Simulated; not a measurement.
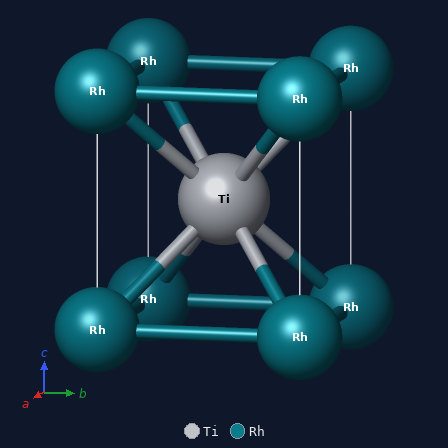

System: TiRh, space group P4/mmm (No. 123). The picture shows the conventional cell.

Input of the run:
```
crystal:
  lattice:
    - [2.8808173726, 0.0, 0.0]
    - [0.0, 2.8808173726, 0.0]
    - [0.0, 0.0, 3.3263853894]
  atoms:
    - { symbol: Ti, position: [0.5, 0.5, 0.5] }
    - { symbol: Rh, position: [0.0, 0.0, 0.0] }
basis:
  ecutwfc: 420
kpoints:
  mp_grid: { grid: [14, 14, 12] }
hamiltonian:
  xc: lda
scf:
  occupations: { method: fermi_dirac, width: 0.15 }
output:
  eigenvalues: true
phonons:
  method: dfpt
  eigenvectors: true
```

Launched with:
```bash
dft run input.yaml --threads 1 --pin off --max-ram 3072MiB --backend cpu --events-out ev --progress --plain --runs-dir out
```

Computed with an electronic-structure code: harmonic phonon frequencies at the zone centre with atoms at rest in the given cell, without the long-range term of polar modes, the three translations left out, imaginary frequencies are negative; plane waves with PAW datasets, Γ-centred k mesh. Level: LDA, no spin polarisation.

```json
{"setting": "wave cutoff", "value": "420 eV"}
{"setting": "k mesh", "value": "14×14×12"}
{"setting": "occupations", "value": "Fermi–Dirac"}
{"setting": "smearing width", "value": "0.15 eV"}
{"setting": "volume relative to the relaxed cell", "value": "0.98"}
{"setting": "phonon method", "value": "linear response"}
```

Predict the zone-centre optical phonon frequencies (the three acoustic modes are left out).

No frequency is imaginary, so the structure is stable to these displacements (zone-boundary modes weren't tested here). The highest mode lies at 215.6 cm⁻¹. The optical modes lie at 198.3 (×2), 215.6 cm⁻¹.

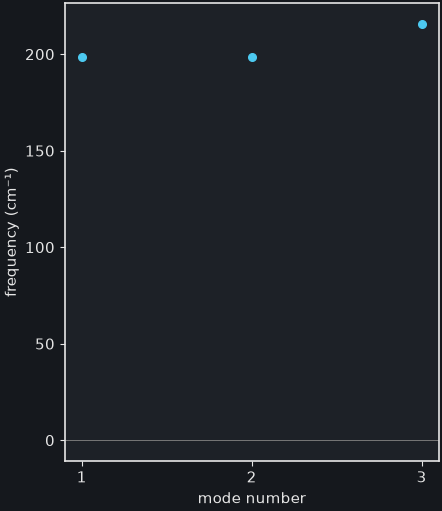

Keep in mind: metal sensitive to the k mesh.

The LDA phonon run behind this needed 1.7 min of wall time on one thread of Arm Neoverse V1, with a peak memory of 0.96 GiB. The host was shared with other jobs. The program was a development build.
